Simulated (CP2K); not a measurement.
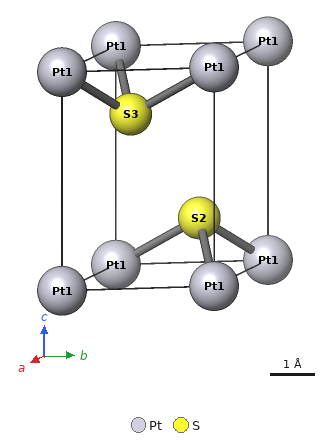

The structure as given in the input (ball-and-stick view of the cell of the calculation, seen slightly off an axis; atoms are numbered from 1 in the order of the input).

# Geometry relaxation, with input and output: PtS2 (part 1 of 4)

- system: PtS2 (P-3m1, 3 atoms in the cell)
- method: DFT, PBE, Gaussian and plane waves, basis DZVP-MOLOPT-SR-GTH, GTH potentials (CP2K 2026.2)

The structure derives from an entry of the Crystallography Open Database. The geometry comes from this level: r2scan-rvv10.

**Log**
```
CP2K| version string:                                       CP2K version 2026.2
 CP2K|            -lib tblite libvori libbqb
 CP2K| Input file name                                                   run.inp

 GLOBAL| Force Environment number                                              1
 GLOBAL| Cholesky decomposition library                                ScaLAPACK
 GLOBAL| Direct generalized diagonalization requested                          F
 GLOBAL| Matrix multiplication library                                 ScaLAPACK

 GENERATE|  Preliminary Number of Bonds generated:                             0
 GENERATE|  Achieved consistency in connectivity generation.

 *******************************************************************************
 *******************************************************************************
 **                                                                           **
 **     #####                         ##              ##                      **
 **    ##   ##            ##          ##              ##                      **
 **   ##     ##                       ##            ######                    **
 **   ##     ##  ##   ##  ##   #####  ##  ##   ####   ##    #####    #####    **
 **   ##     ##  ##   ##  ##  ##      ## ##   ##      ##   ##   ##  ##   ##   **
 **   ##  ## ##  ##   ##  ##  ##      ####     ###    ##   ######   ######    **
 **    ##  ###   ##   ##  ##  ##      ## ##      ##   ##   ##       ##        **
 **     #######   #####   ##   #####  ##  ##  ####    ##    #####   ##        **
 **           ##                                                    ##        **
 **                                                                           **
 **                                                ... make the atoms dance   **
 **                                                                           **
 **                      J. Chem. Phys. 152, 194103 (2020)                    **
 **                                                                           **
 *******************************************************************************

 TOTAL NUMBERS AND MAXIMUM NUMBERS

  Total number of            - Atomic kinds:                                   2
                             - Atoms:                                          3
                             - Shell sets:                                     3
                             - Shells:                                        18
                             - Primitive Cartesian functions:                 14
                             - Cartesian basis functions:                     59
                             - Spherical basis functions:                     52

  Maximum angular momentum of- Orbital basis functions:                        3
                             - Local part of the GTH pseudopotential:          2
                             - Non-local part of the GTH pseudopotential:      5

 SCF PARAMETERS         Density guess:                                    ATOMIC
                        --------------------------------------------------------
                        max_scf:                                              80
                        max_scf_history:                                       0
                        max_diis:                                              4
                        --------------------------------------------------------
                        eps_scf:                                        1.00E-06
                        eps_scf_history:                                0.00E+00
                        eps_diis:                                       1.00E-01
                        eps_eigval:                                     1.00E-05
                        --------------------------------------------------------
                        level_shift [a.u.]:                             0.000000
                        added MOs                                         9    0
                        --------------------------------------------------------
                        Mixing method:                            BROYDEN_MIXING
                                                charge density mixing in g-space
                        --------------------------------------------------------
                        Smear method:                                FERMI_DIRAC
                        Electronic temperature [K]:                        232.0
                        Electronic temperature [a.u.]:                  7.35E-04
                        Accuracy threshold:                             1.00E-10
                        --------------------------------------------------------
                        No outer SCF

 CELL_OPT| Pressure tolerance [bar]:                                       300.0
 CELL_OPT| Keep volume of cell:                                               NO
 CELL_OPT| Keep angles between the cell vectors:                              NO
 CELL_OPT| Keep cell symmetry:                                                NO
 CELL_OPT| Constraint:                                                      NONE

 BFGS| Use rational function optimization for step estimation:                NO
 BFGS| Use model Hessian for initial guess:                                   NO
 BFGS| Restart Hessian:                                                       NO
 BFGS| Trust radius:                                                       0.472

 -------------------------------------------------------------------------------
 ----                   SPACE GROUP SYMMETRY INFORMATION                    ----
 -------------------------------------------------------------------------------
 SPGR| SPACE GROUP NUMBER:                                                   164
 SPGR| INTERNATIONAL SYMBOL:                                               P-3m1
 SPGR| POINT GROUP SYMBOL:                                                   -3m
 SPGR| SCHOENFLIES SYMBOL:                                                 D3d^3
 SPGR| NUMBER OF SYMMETRY OPERATIONS:                                         12
 SPGR| NUMBER OF UNIQUE ROTATIONS:                                            12
 SPGR| NUMBER OF REDUCED SYMMETRY OPERATIONS:                                 12
 SPGR| NUMBER OF PARTICLES AND SYMMETRIZED PARTICLES:                  3       3
 SPGR| NUMBER OF ATOMS AND SYMMETRIZED ATOMS:                          3       3
 SPGR| NUMBER OF SHELLS AND SYMMETRIZED SHELLS:                        0       0

 *******************************************************************************
 ***                     STARTING   CELL   OPTIMIZATION                      ***
 ***                                   BFGS                                  ***
 *******************************************************************************

 CELL| Volume [angstrom^3]:                                            55.993697
 CELL| Vector a [angstrom]:       3.553     0.000     0.000   |a| =     3.552624
 CELL| Vector b [angstrom]:      -1.776     3.077     0.000   |b| =     3.552624
 CELL| Vector c [angstrom]:      -0.000     0.000     5.123   |c| =     5.122831
 CELL| Angle (b,c), alpha [degree]:                                    90.000000
 CELL| Angle (a,c), beta  [degree]:                                    90.000000
 CELL| Angle (a,b), gamma [degree]:                                   120.000000
 CELL| Numerically orthorhombic:                                              NO
 CELL| Periodicity                                                           XYZ

 Extrapolation method: initial_guess

 Number of electrons:                                                         30
 Number of occupied orbitals:                                                 15
 Number of molecular orbitals:                                                24

 Number of orbital functions:                                                 52
 Number of independent orbital functions:                                     52

 SCF WAVEFUNCTION OPTIMIZATION

  ------------------------------------------------------------------------------
     1 NoMix/Diag. 0.30E+00    0.8     0.49924095      -141.0451684050 -1.41E+02
     2 Broy./Diag. 0.30E+00    0.9     0.20279981      -142.3561802974 -1.31E+00
     3 Broy./Diag. 0.30E+00    1.0     0.01880860      -140.5612156628  1.79E+00
     4 Broy./Diag. 0.30E+00    0.9     0.00668153      -140.6608324533 -9.96E-02
     5 Broy./Diag. 0.30E+00    0.9     0.00107275      -140.6387285167  2.21E-02
     6 Broy./Diag. 0.30E+00    0.9     0.00114368      -140.6469564272 -8.23E-03
     7 Broy./Diag. 0.30E+00    0.9     0.00003562      -140.6527603161 -5.80E-03
     8 Broy./Diag. 0.30E+00    0.9     0.00002948      -140.6519203977  8.40E-04
     9 Broy./Diag. 0.30E+00    1.0     0.00001004      -140.6517253613  1.95E-04
    10 Broy./Diag. 0.30E+00    0.9     0.00000160      -140.6517128368  1.25E-05
    11 Broy./Diag. 0.30E+00    1.0     0.00000213      -140.6517325906 -1.98E-05
    12 Broy./Diag. 0.30E+00    0.9     0.00000016      -140.6517337711 -1.18E-06

  *** SCF run converged in    12 steps ***

  Electronic density on regular grids:        -29.9999999997        0.0000000003
  Core density on regular grids:               29.9999999975       -0.0000000025
  Total charge density on r-space grids:       -0.0000000021
  Total charge density g-space grids:          -0.0000000021

  Overlap energy of the core charge distribution:               0.00000000067227
  Self energy of the core charge distribution:               -231.15653223070930
  Core Hamiltonian energy:                                     51.38445671039250
  Hartree energy:                                              55.34856768001400
  Exchange-correlation energy:                                -16.22822593146696
  Electronic entropic energy:                                  -0.00000000000004
  Fermi energy:                                                 0.30166833172458

  Total energy:                                              -140.65173377109753
  Total energy (extrapolated to T->0):                       -140.65173377109750

 ENERGY| Total FORCE_EVAL ( QS ) energy [hartree]           -140.651729939915384

 FORCES| Atomic forces [hartree/bohr]
 FORCES|   Atom     x               y               z               |f|
 FORCES|      1 -9.97461392E-15 -5.26225201E-10  4.26845040E-09   4.30076526E-09
 FORCES|      2  4.16331300E-08 -2.36954075E-08  4.00623399E-03   4.00623399E-03
 FORCES|      3 -4.16331240E-08  2.42195333E-08 -4.00623827E-03   4.00623827E-03
 FORCES| Sum    -4.02674703E-15 -2.09946594E-12 -3.16832498E-12
 FORCES| Total atomic force                                       3.80079684E-12

 STRESS| Analytical stress tensor [bar]
 STRESS|                        x                   y                   z
 STRESS|      x        4.08580907319E+04   1.21660029176E+00   1.89527371477E-01
 STRESS|      y        1.21660029176E+00   4.08594327476E+04  -1.18690458364E-01
 STRESS|      z        1.89527371477E-01  -1.18690458364E-01   2.80467502354E+04
 STRESS| 1/3 Trace                                             3.65880912383E+04
 STRESS| Determinant                                           4.68223220878E+13

 STRESS| Eigenvectors and eigenvalues of the analytical stress tensor [bar]
 STRESS|                        1                   2                   3
 STRESS| Eigenvalues   2.80467502315E+04   4.08573723669E+04   4.08601511165E+04
 STRESS|      x          -0.000014794599      0.861091169963      0.508450584416
 STRESS|      y           0.000009264918     -0.508450584331      0.861091170090
 STRESS|      z           0.999999999848      0.000017450252     -0.000000455617

 SPGR STRESS| Symmetrized stress tensor [GPa]
 SPGR STRESS|                        x                   y                   z
 SPGR STRESS|      x        4.08587617490E+00   0.00000000000E+00   5.07010202813E-22
 SPGR STRESS|      y        0.00000000000E+00   4.08587617305E+00  -2.53505101407E-22
 SPGR STRESS|      z        5.07010202813E-22  -2.53505101407E-22   2.80467502354E+00
 SPGR STRESS| 1/3 Trace                                             3.65880912383E+00
 SPGR STRESS| Determinant                                           4.68223221440E+01

 SPGR STRESS| Eigenvectors and eigenvalues of the symmetrized stress tensor [GPa]
 SPGR STRESS|                        1                   2                   3
 SPGR STRESS| Eigenvalues   2.80467502354E+00   4.08587617305E+00   4.08587617490E+00
 SPGR STRESS|      x           0.000000000000      0.000000000000      1.000000000000
 SPGR STRESS|      y           0.000000000000      1.000000000000      0.000000000000
 SPGR STRESS|      z           1.000000000000      0.000000000000      0.000000000000

 OPT| **************************************************************************
 OPT| Step number                                                              0
 OPT| Optimization method                                                   BFGS
 OPT| Total energy [hartree]                                     -140.6517299399
 OPT| Internal pressure [bar]                                   36588.0912382889
 OPT| Used time [s]                                                       13.384
 OPT| **************************************************************************
 OPT| Estimated peak process memory [MiB]                                    219

 --------------------------
 OPTIMIZATION STEP:      1
 --------------------------

 CELL| Volume [angstrom^3]:                                            56.167497
 CELL| Vector a [angstrom]:       3.557     0.000     0.000   |a| =     3.556760
 CELL| Vector b [angstrom]:      -1.776     3.081     0.000   |b| =     3.556761
 CELL| Vector c [angstrom]:       0.000    -0.000     5.125   |c| =     5.124800
 CELL| Angle (b,c), alpha [degree]:                                    90.000000
 CELL| Angle (a,c), beta  [degree]:                                    90.000000
 CELL| Angle (a,b), gamma [degree]:                                   119.961530
 CELL| Numerically orthorhombic:                                              NO
 CELL| Periodicity                                                           XYZ

 Extrapolation method: initial_guess

 Number of electrons:                                                         30
 Number of occupied orbitals:                                                 15
 Number of molecular orbitals:                                                24

 Number of orbital functions:                                                 52
 Number of independent orbital functions:                                     52

 SCF WAVEFUNCTION OPTIMIZATION

  ------------------------------------------------------------------------------
     1 Broy./Diag. 0.30E+00    0.7     0.50009375      -141.0363609038 -1.41E+02
     2 Broy./Diag. 0.30E+00    1.2     0.20449704      -142.3613613189 -1.33E+00
     3 Broy./Diag. 0.30E+00    0.9     0.01959364      -140.5591348617  1.80E+00
     4 Broy./Diag. 0.30E+00    1.0     0.00690194      -140.6615704261 -1.02E-01
     5 Broy./Diag. 0.30E+00    0.9     0.00111755      -140.6381958257  2.34E-02
     6 Broy./Diag. 0.30E+00    1.0     0.00114241      -140.6468385581 -8.64E-03
     7 Broy./Diag. 0.30E+00    1.0     0.00003598      -140.6529149105 -6.08E-03
     8 Broy./Diag. 0.30E+00    1.0     0.00003012      -140.6520845264  8.30E-04
     9 Broy./Diag. 0.30E+00    1.0     0.00001005      -140.6518963668  1.88E-04
    10 Broy./Diag. 0.30E+00    1.0     0.00000167      -140.6518830130  1.34E-05
    11 Broy./Diag. 0.30E+00    0.9     0.00000213      -140.6519016839 -1.87E-05
    12 Broy./Diag. 0.30E+00    0.9     0.00000016      -140.6519025412 -8.57E-07

  *** SCF run converged in    12 steps ***

  Electronic density on regular grids:        -29.9999999999        0.0000000001
  Core density on regular grids:               29.9999999976       -0.0000000024
  Total charge density on r-space grids:       -0.0000000023
  Total charge density g-space grids:          -0.0000000023

  Overlap energy of the core charge distribution:               0.00000000062211
  Self energy of the core charge distribution:               -231.15653223070930
  Core Hamiltonian energy:                                     51.37038673207826
  Hartree energy:                                              55.35764971938818
  Exchange-correlation energy:                                -16.22340676256425
  Electronic entropic energy:                                  -0.00000000000005
  Fermi energy:                                                 0.29996864806563

  Total energy:                                              -140.65190254118505
  Total energy (extrapolated to T->0):                       -140.65190254118502

 ENERGY| Total FORCE_EVAL ( QS ) energy [hartree]           -140.651898771773148

 FORCES| Atomic forces [hartree/bohr]
 FORCES|   Atom     x               y               z               |f|
 FORCES|      1  5.14415344E-12 -5.99206400E-10  3.49549930E-09   3.54648984E-09
 FORCES|      2  8.24067918E-05 -4.76530262E-05  2.64263563E-03   2.64434959E-03
 FORCES|      3 -8.24067966E-05  4.76536147E-05 -2.64263911E-03   2.64435308E-03
 FORCES| Sum     3.54943830E-13 -1.06681929E-11  1.32743512E-11
 FORCES| Total atomic force                                       1.70336352E-11
```

Run time: the PBE relaxation behind this (3 atoms in its input) needed 6.1 min on 2 threads of Arm Neoverse N1. Command: `cp2k.psmp -i run.inp`. The host was shared with other jobs, which can slow a run.
